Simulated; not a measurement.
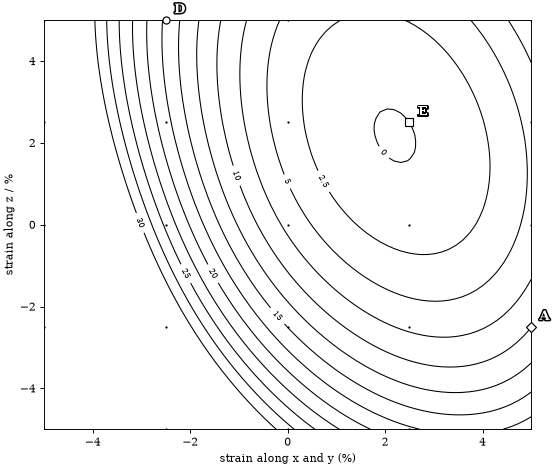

CsI (Pm-3m, No. 221; 2 atoms in the cell). The cell is strained homogeneously, by one strain along x and y and another along z, with fractional coordinates fixed (x, y and z along the cube axes). The first coordinate is: strain along x and y; the second: strain along z. Grid: 5 × 5 points. Points are written as (first, second). Energies: meV/atom, counted from the lowest grid point. The reference cell is the one listed in the database, not relaxed at this level. Level of theory: DFT PBE, scalar-relativistic, plane waves, PAW. Settings: cutoff 420 eV, k-mesh 6×6×6, gaussian smearing 0.05 eV, no spin polarisation.

Drawn: contour lines labelled in meV/atom (none above 30), dots at the grid points, lettered points. Between grid points the surface is interpolated.

Q: Is E the lowest point of the computed grid?

A: Yes. E, at (2.5 %, 2.5 %), has the lowest energy of the grid.

Q: Rank the lettered points by energy, lowest first.

A: E (0.0 meV/atom), A (10.0 meV/atom), D (17.0 meV/atom).
